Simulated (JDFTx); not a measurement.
**Geometry relaxation of SiC (part 2 of 2)**

SiC (P6₃mc, 8 atoms in the cell); Kohn-Sham DFT of a periodic cell, PBE with D2, PseudoDojo-SR-PBE-0.5-standard, no spin polarisation (JDFTx 1.7.0 (patched build)); cutoff 1115.67 eV, 8×8×2 k-mesh, fermi-dirac of 0.05 eV. The structure derives from a Materials Project entry.

Geometry of the input (Å; fractional positions):
```
3.0757  0.0000  0.0000
-1.5378  2.6636  0.0000
0.0000  0.0000  10.0706
Si 0.0000  0.0000  0.1879
Si 0.0000  0.0000  0.6879
Si 0.3333  0.6667  0.4378
Si 0.6667  0.3333  0.9378
C  0.0000  0.0000  0.0005
C  0.0000  0.0000  0.5005
C  0.3333  0.6667  0.2498
C  0.6667  0.3333  0.7498
```

The program's output, continued
```
# Forces in Cartesian coordinates:
force Si  -0.000000000000000  -0.000000000000000  -0.000173219039361 1
force Si   0.000000000000000   0.000000000000000  -0.000173219039361 1
force Si  -0.000000000000000  -0.000000000000000  -0.000060457873288 1
force Si  -0.000000000000000   0.000000000000000  -0.000060457873288 1
force C  -0.000000000000000   0.000000000000000   0.000152057093864 1
force C   0.000000000000000  -0.000000000000000   0.000152057093864 1
force C  -0.000000000000000   0.000000000000000   0.000081837100499 1
force C   0.000000000000000  -0.000000000000000   0.000081837100499 1

# Energy components:
   Eewald =      -41.8620864647115312
       EH =        4.6954378633225842
     Eloc =      -13.4123919981636366
      Enl =        1.0381961081254278
     EvdW =       -0.0715229486082605
      Exc =      -15.1240187660277403
 Exc_core =        2.2729985297549069
       KE =       23.5847539081482545
-------------------------------------
     Etot =      -38.8786337681600003
       TS =        0.0000000000009071
-------------------------------------
        F =      -38.8786337681609098

LatticeMinimize: Iter:   2  F: -38.878633768160910  |grad|_K:  7.010e-04  alpha:  1.000e+00  linmin: -2.743e-01

#--- Lowdin population analysis ---
# oxidation-state Si +1.102 +1.102 +1.088 +1.088
# oxidation-state C -1.017 -1.017 -1.028 -1.028

-------- Electronic minimization -----------
Will mix electronic density at each iteration.
	FillingsUpdate:  mu: +0.393318313  nElectrons: 32.000000
	FillingsUpdate:  mu: +0.393168941  nElectrons: 32.000000
SCF: Cycle:  0   F: -38.878635073668256   dF: -5.700e-07   |Residual|: 1.911e-04   |deigs|: 1.619e-05
	FillingsUpdate:  mu: +0.393165307  nElectrons: 32.000000
SCF: Cycle:  1   F: -38.878635134503348   dF: -6.084e-08   |Residual|: 9.667e-05   |deigs|: 1.450e-05
	FillingsUpdate:  mu: +0.393162099  nElectrons: 32.000000
SCF: Cycle:  2   F: -38.878635148975754   dF: -1.447e-08   |Residual|: 2.283e-05   |deigs|: 1.495e-05
	FillingsUpdate:  mu: +0.393162935  nElectrons: 32.000000
SCF: Cycle:  3   F: -38.878635151675923   dF: -2.700e-09   |Residual|: 1.358e-05   |deigs|: 1.353e-05
	FillingsUpdate:  mu: +0.393163936  nElectrons: 32.000000
SCF: Cycle:  4   F: -38.878635152598996   dF: -9.231e-10   |Residual|: 4.284e-06   |deigs|: 1.192e-05
	FillingsUpdate:  mu: +0.393163721  nElectrons: 32.000000
SCF: Cycle:  5   F: -38.878635152955155   dF: -3.562e-10   |Residual|: 3.141e-06   |deigs|: 1.160e-05
SCF: Converged (|Delta E|<1.000000e-09 for 2 iters).

Setting wave functions to eigenvectors of Hamiltonian
# Lattice vectors:
R =
[      5.81288     -2.90644            0  ]
[  1.23883e-14       5.0341            0  ]
[            0            0      19.0528  ]
unit cell volume = 557.536

# Strain tensor in Cartesian coordinates:
[  0.000113541            0            0  ]
[            0  0.000113541            0  ]
[            0            0    0.0011592  ]

# Stress tensor in Cartesian coordinates [Eh/a0^3]:
[  2.57572e-07            0            0  ]
[            0  2.57572e-07            0  ]
[            0            0 -2.79225e-06  ]

# Ionic positions in lattice coordinates:
ion Si  -0.000000000000000   0.000000000000000   0.187744608770584 1
ion Si  -0.000000000000000   0.000000000000000   0.687744608770584 1
ion Si   0.333333333333333   0.666666666666667   0.437810348169600 1
ion Si   0.666666666666667   0.333333333333333   0.937810348169600 1
ion C   0.000000000000000  -0.000000000000000   0.000601543711872 1
ion C   0.000000000000000  -0.000000000000000   0.500601543711872 1
ion C   0.333333333333333   0.666666666666667   0.249842499347944 1
ion C   0.666666666666667   0.333333333333333   0.749842499347944 1

# Forces in Cartesian coordinates:
force Si   0.000000000000000  -0.000000000000000  -0.000103499129967 1
force Si  -0.000000000000000  -0.000000000000000  -0.000103499129967 1
force Si   0.000000000000000  -0.000000000000000  -0.000003908544821 1
force Si  -0.000000000000000  -0.000000000000000  -0.000003908544821 1
force C   0.000000000000000  -0.000000000000000   0.000088816486434 1
force C   0.000000000000000  -0.000000000000000   0.000088816486434 1
force C   0.000000000000000  -0.000000000000000   0.000021225360387 1
force C  -0.000000000000000  -0.000000000000000   0.000021225360387 1

# Energy components:
   Eewald =      -41.8576633067073232
       EH =        4.6957901128641488
     Eloc =      -13.4152808566153414
      Enl =        1.0384232862788574
     EvdW =       -0.0715053178504516
      Exc =      -15.1230260300027854
 Exc_core =        2.2729985063122302
       KE =       23.5816284527664415
-------------------------------------
     Etot =      -38.8786351529542316
       TS =        0.0000000000009268
-------------------------------------
        F =      -38.8786351529551553

LatticeMinimize: Iter:   3  F: -38.878635152955155  |grad|_K:  2.730e-04  alpha:  1.000e+00  linmin: -4.309e-01

#--- Lowdin population analysis ---
# oxidation-state Si +1.102 +1.102 +1.088 +1.088
# oxidation-state C -1.017 -1.017 -1.027 -1.027

-------- Electronic minimization -----------
Will mix electronic density at each iteration.
	FillingsUpdate:  mu: +0.393163721  nElectrons: 32.000000
	FillingsUpdate:  mu: +0.393145380  nElectrons: 32.000000
SCF: Cycle:  0   F: -38.878635295583962   dF: -7.299e-08   |Residual|: 9.720e-05   |deigs|: 1.248e-05
	FillingsUpdate:  mu: +0.393145338  nElectrons: 32.000000
SCF: Cycle:  1   F: -38.878635327309283   dF: -3.173e-08   |Residual|: 4.973e-05   |deigs|: 1.202e-05
	FillingsUpdate:  mu: +0.393145040  nElectrons: 32.000000
SCF: Cycle:  2   F: -38.878635335925367   dF: -8.616e-09   |Residual|: 1.827e-05   |deigs|: 1.404e-05
	FillingsUpdate:  mu: +0.393145397  nElectrons: 32.000000
SCF: Cycle:  3   F: -38.878635336740842   dF: -8.155e-10   |Residual|: 9.229e-06   |deigs|: 1.373e-05
	FillingsUpdate:  mu: +0.393145498  nElectrons: 32.000000
SCF: Cycle:  4   F: -38.878635337026992   dF: -2.861e-10   |Residual|: 3.825e-06   |deigs|: 1.215e-05
SCF: Converged (|Delta E|<1.000000e-09 for 2 iters).

Setting wave functions to eigenvectors of Hamiltonian
# Lattice vectors:
R =
[      5.81264     -2.90632            0  ]
[            0      5.03389            0  ]
[            0            0      19.0551  ]
unit cell volume = 557.555

# Strain tensor in Cartesian coordinates:
[  7.25144e-05            0            0  ]
[            0  7.25144e-05            0  ]
[            0            0   0.00127633  ]

# Stress tensor in Cartesian coordinates [Eh/a0^3]:
[ -3.14105e-07            0            0  ]
[            0 -3.14105e-07            0  ]
[            0            0 -8.88403e-07  ]

# Ionic positions in lattice coordinates:
ion Si  -0.000000000000000   0.000000000000000   0.187731221648275 1
ion Si  -0.000000000000000   0.000000000000000   0.687731221648275 1
ion Si   0.333333333333333   0.666666666666667   0.437809654815057 1
ion Si   0.666666666666667   0.333333333333333   0.937809654815057 1
ion C   0.000000000000000  -0.000000000000000   0.000611768980142 1
ion C   0.000000000000000  -0.000000000000000   0.500611768980142 1
ion C   0.333333333333333   0.666666666666667   0.249846354556526 1
ion C   0.666666666666667   0.333333333333333   0.749846354556526 1

# Forces in Cartesian coordinates:
force Si   0.000000000000000   0.000000000000000  -0.000041263096132 1
force Si   0.000000000000000   0.000000000000000  -0.000041263096132 1
force Si   0.000000000000000   0.000000000000000  -0.000020899203208 1
force Si   0.000000000000000  -0.000000000000000  -0.000020899203208 1
force C  -0.000000000000000  -0.000000000000000   0.000043187277481 1
force C  -0.000000000000000  -0.000000000000000   0.000043187277481 1
force C  -0.000000000000000  -0.000000000000000   0.000015879770387 1
force C   0.000000000000000   0.000000000000000   0.000015879770387 1

# Energy components:
   Eewald =      -41.8572135332881601
       EH =        4.6957909359791499
     Eloc =      -13.4155238298108639
      Enl =        1.0384641787627815
     EvdW =       -0.0715050138309208
      Exc =      -15.1229130092957433
 Exc_core =        2.2729985038137688
       KE =       23.5812664306439537
-------------------------------------
     Etot =      -38.8786353370260542
       TS =        0.0000000000009354
-------------------------------------
        F =      -38.8786353370269921

LatticeMinimize: Iter:   4  F: -38.878635337026992  |grad|_K:  1.142e-04  alpha:  1.000e+00  linmin: -3.104e-01

#--- Lowdin population analysis ---
# oxidation-state Si +1.102 +1.102 +1.088 +1.088
# oxidation-state C -1.017 -1.017 -1.027 -1.027

-------- Electronic minimization -----------
Will mix electronic density at each iteration.
	FillingsUpdate:  mu: +0.393145498  nElectrons: 32.000000
	FillingsUpdate:  mu: +0.393127617  nElectrons: 32.000000
SCF: Cycle:  0   F: -38.878635351250523   dF: -1.808e-08   |Residual|: 3.421e-05   |deigs|: 1.191e-05
	FillingsUpdate:  mu: +0.393127053  nElectrons: 32.000000
SCF: Cycle:  1   F: -38.878635358920732   dF: -7.670e-09   |Residual|: 2.532e-05   |deigs|: 8.877e-06
	FillingsUpdate:  mu: +0.393125833  nElectrons: 32.000000
SCF: Cycle:  2   F: -38.878635360655636   dF: -1.735e-09   |Residual|: 7.314e-06   |deigs|: 9.278e-06
	FillingsUpdate:  mu: +0.393126211  nElectrons: 32.000000
SCF: Cycle:  3   F: -38.878635360853281   dF: -1.976e-10   |Residual|: 4.983e-06   |deigs|: 8.782e-06
	FillingsUpdate:  mu: +0.393126146  nElectrons: 32.000000
SCF: Cycle:  4   F: -38.878635360929501   dF: -7.622e-11   |Residual|: 1.515e-06   |deigs|: 8.289e-06
SCF: Converged (|Delta E|<1.000000e-09 for 2 iters).

Setting wave functions to eigenvectors of Hamiltonian
# Lattice vectors:
R =
[      5.81269     -2.90634            0  ]
[            0      5.03393            0  ]
[            0            0      19.0556  ]
unit cell volume = 557.581

# Strain tensor in Cartesian coordinates:
[  8.00835e-05            0            0  ]
[            0  8.00835e-05            0  ]
[            0            0   0.00130758  ]

# Stress tensor in Cartesian coordinates [Eh/a0^3]:
[  3.90102e-08            0            0  ]
[            0  3.90102e-08            0  ]
[            0            0 -5.39078e-07  ]

# Ionic positions in lattice coordinates:
ion Si  -0.000000000000000  -0.000000000000000   0.187727048702163 1
ion Si  -0.000000000000000  -0.000000000000000   0.687727048702163 1
ion Si   0.333333333333333   0.666666666666667   0.437802374665082 1
ion Si   0.666666666666667   0.333333333333333   0.937802374665082 1
ion C   0.000000000000000   0.000000000000000   0.000618625826906 1
ion C   0.000000000000000   0.000000000000000   0.500618625826906 1
ion C   0.333333333333333   0.666666666666667   0.249850950805849 1
ion C   0.666666666666667   0.333333333333333   0.749850950805849 1

# Forces in Cartesian coordinates:
force Si   0.000000000000000  -0.000000000000000  -0.000010760503014 1
force Si  -0.000000000000000   0.000000000000000  -0.000010760503014 1
force Si   0.000000000000000   0.000000000000000   0.000023194879905 1
force Si  -0.000000000000000  -0.000000000000000   0.000023194879905 1
force C   0.000000000000000   0.000000000000000  -0.000006115673585 1
force C  -0.000000000000000  -0.000000000000000  -0.000006115673585 1
force C   0.000000000000000   0.000000000000000  -0.000009205637915 1
force C  -0.000000000000000  -0.000000000000000  -0.000009205637915 1

# Energy components:
   Eewald =      -41.8565868983769178
       EH =        4.6958406241724964
     Eloc =      -13.4159268793718613
      Enl =        1.0384958374380611
     EvdW =       -0.0715024795434713
      Exc =      -15.1227702556838395
 Exc_core =        2.2729985002598005
       KE =       23.5808161901771669
-------------------------------------
     Etot =      -38.8786353609285626
       TS =        0.0000000000009386
-------------------------------------
        F =      -38.8786353609295006

LatticeMinimize: Iter:   5  F: -38.878635360929501  |grad|_K:  5.382e-05  alpha:  1.000e+00  linmin: -1.152e-02
LatticeMinimize: Converged (|Delta F|<1.000000e-06 for 2 iters).

#--- Lowdin population analysis ---
# oxidation-state Si +1.102 +1.102 +1.088 +1.088
# oxidation-state C -1.016 -1.016 -1.027 -1.027

Dumping 'run.eigStats' ...
	eMin: -0.217373 at state 0 ( [ +0.000000 +0.000000 +0.000000 ] spin 0 )
	HOMO: +0.352506 at state 0 ( [ +0.000000 +0.000000 +0.000000 ] spin 0 )
	mu  : +0.393126
	LUMO: +0.434004 at state 8 ( [ +0.000000 +0.500000 +0.000000 ] spin 0 )
	eMax: +0.668940 at state 18 ( [ +0.250000 +0.375000 +0.000000 ] spin 0 )
	HOMO-LUMO gap: +0.081498
	Optical gap  : +0.122923 at state 8 ( [ +0.000000 +0.500000 +0.000000 ] spin 0 )
Done!
```

Trajectory as extended XYZ (Å, eV, eV/Å), 6 frames, from step=0 to step=5
```
8
Lattice="3.0757 0.0000 0.0000 -1.5378 2.6636 0.0000 0.0000 0.0000 10.0707" Properties=species:S:1:pos:R:3:forces:R:3 step=0 energy=-1057.94117
Si    0.0000    0.0000    1.8922    0.0000   0.0000  -0.0504
Si    0.0000    0.0000    6.9276    0.0000   0.0000  -0.0504
Si    0.0000    1.7758    4.4094    0.0000   0.0000  -0.0037
Si    1.5378    0.8879    9.4447    0.0000   0.0000  -0.0037
C     0.0000    0.0000    0.0046    0.0000   0.0000   0.0458
C     0.0000    0.0000    5.0400    0.0000   0.0000   0.0458
C     0.0000    1.7758    2.5157    0.0000   0.0000   0.0084
C     1.5378    0.8879    7.5510    0.0000   0.0000   0.0084
8
Lattice="3.0758 0.0000 0.0000 -1.5379 2.6638 0.0000 0.0000 0.0000 10.0724" Properties=species:S:1:pos:R:3:forces:R:3 step=1 energy=-1057.94132
Si    0.0000    0.0000    1.8920    0.0000   0.0000  -0.0324
Si    0.0000    0.0000    6.9282    0.0000   0.0000  -0.0324
Si    0.0000    1.7758    4.4101    0.0000   0.0000  -0.0031
Si    1.5379    0.8879    9.4463    0.0000   0.0000  -0.0031
C     0.0000    0.0000    0.0051    0.0000   0.0000   0.0302
C     0.0000    0.0000    5.0413    0.0000   0.0000   0.0302
C     0.0000    1.7758    2.5162    0.0000   0.0000   0.0054
C     1.5379    0.8879    7.5524    0.0000   0.0000   0.0054
8
Lattice="3.0761 0.0000 0.0000 -1.5380 2.6640 0.0000 0.0000 0.0000 10.0788" Properties=species:S:1:pos:R:3:forces:R:3 step=2 energy=-1057.94152
Si    0.0000    0.0000    1.8924    0.0000   0.0000  -0.0089
Si    0.0000    0.0000    6.9318    0.0000   0.0000  -0.0089
Si    0.0000    1.7760    4.4127    0.0000   0.0000  -0.0031
Si    1.5380    0.8880    9.4521    0.0000   0.0000  -0.0031
C     0.0000    0.0000    0.0059    0.0000   0.0000   0.0078
C     0.0000    0.0000    5.0453    0.0000   0.0000   0.0078
C     0.0000    1.7760    2.5179    0.0000   0.0000   0.0042
C     1.5380    0.8880    7.5573    0.0000   0.0000   0.0042
8
Lattice="3.0760 0.0000 0.0000 -1.5380 2.6639 0.0000 0.0000 0.0000 10.0823" Properties=species:S:1:pos:R:3:forces:R:3 step=3 energy=-1057.94156
Si    0.0000    0.0000    1.8929    0.0000   0.0000  -0.0053
Si    0.0000    0.0000    6.9341    0.0000   0.0000  -0.0053
Si    0.0000    1.7760    4.4141    0.0000   0.0000  -0.0002
Si    1.5380    0.8880    9.4553    0.0000   0.0000  -0.0002
C     0.0000    0.0000    0.0061    0.0000   0.0000   0.0046
C     0.0000    0.0000    5.0472    0.0000   0.0000   0.0046
C     0.0000    1.7760    2.5190    0.0000   0.0000   0.0011
C     1.5380    0.8880    7.5601    0.0000   0.0000   0.0011
8
Lattice="3.0759 0.0000 0.0000 -1.5380 2.6638 0.0000 0.0000 0.0000 10.0835" Properties=species:S:1:pos:R:3:forces:R:3 step=4 energy=-1057.94156
Si    0.0000    0.0000    1.8930    0.0000   0.0000  -0.0021
Si    0.0000    0.0000    6.9348    0.0000   0.0000  -0.0021
Si    0.0000    1.7759    4.4147    0.0000   0.0000  -0.0011
Si    1.5380    0.8879    9.4564    0.0000   0.0000  -0.0011
C     0.0000    0.0000    0.0062    0.0000   0.0000   0.0022
C     0.0000    0.0000    5.0479    0.0000   0.0000   0.0022
C     0.0000    1.7759    2.5193    0.0000   0.0000   0.0008
C     1.5380    0.8879    7.5611    0.0000   0.0000   0.0008
8
Lattice="3.0759 0.0000 0.0000 -1.5380 2.6638 0.0000 0.0000 0.0000 10.0838" Properties=species:S:1:pos:R:3:forces:R:3 step=5 energy=-1057.94156
Si    0.0000    0.0000    1.8930    0.0000   0.0000  -0.0006
Si    0.0000    0.0000    6.9349    0.0000   0.0000  -0.0006
Si    0.0000    1.7759    4.4147    0.0000   0.0000   0.0012
Si    1.5380    0.8879    9.4566    0.0000   0.0000   0.0012
C     0.0000    0.0000    0.0062    0.0000   0.0000  -0.0003
C     0.0000    0.0000    5.0481    0.0000   0.0000  -0.0003
C     0.0000    1.7759    2.5194    0.0000   0.0000  -0.0005
C     1.5380    0.8879    7.5613    0.0000   0.0000  -0.0005
```

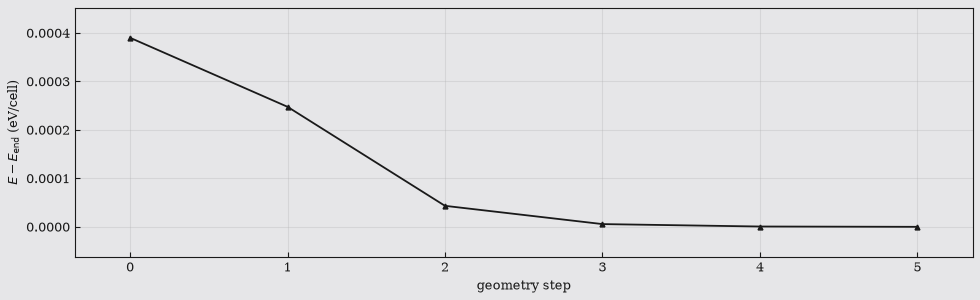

*Progress of the relaxation, step by step (steps are counted from 0).*

The atoms keep their places relative to the cell (all moves are under 0.005 Å). Over 5 geometry steps the energy falls by 0.4 meV per cell of the calculation. The largest force component goes from 0.05 to 0.0012 eV/Å.

Results in brief

- outcome: converged
- space group (tolerance 0.01 Å): P6₃mc (186)
- electrons treated: 32
- free energy: −1057.9416 eV
- gap on the k-point mesh: 2.22 eV
- pressure: 0.00 GPa
- final volume: 82.62 Å³
- largest force (length of the vector) at the end: 0.001 eV/Å
- final cell: a = 3.076 Å, b = 3.076 Å, c = 10.084 Å, α = 90.00°, β = 90.00°, γ = 120.00°

Hardware used: one thread of AMD EPYC 9R14 (Zen 4). The host was shared with other jobs.
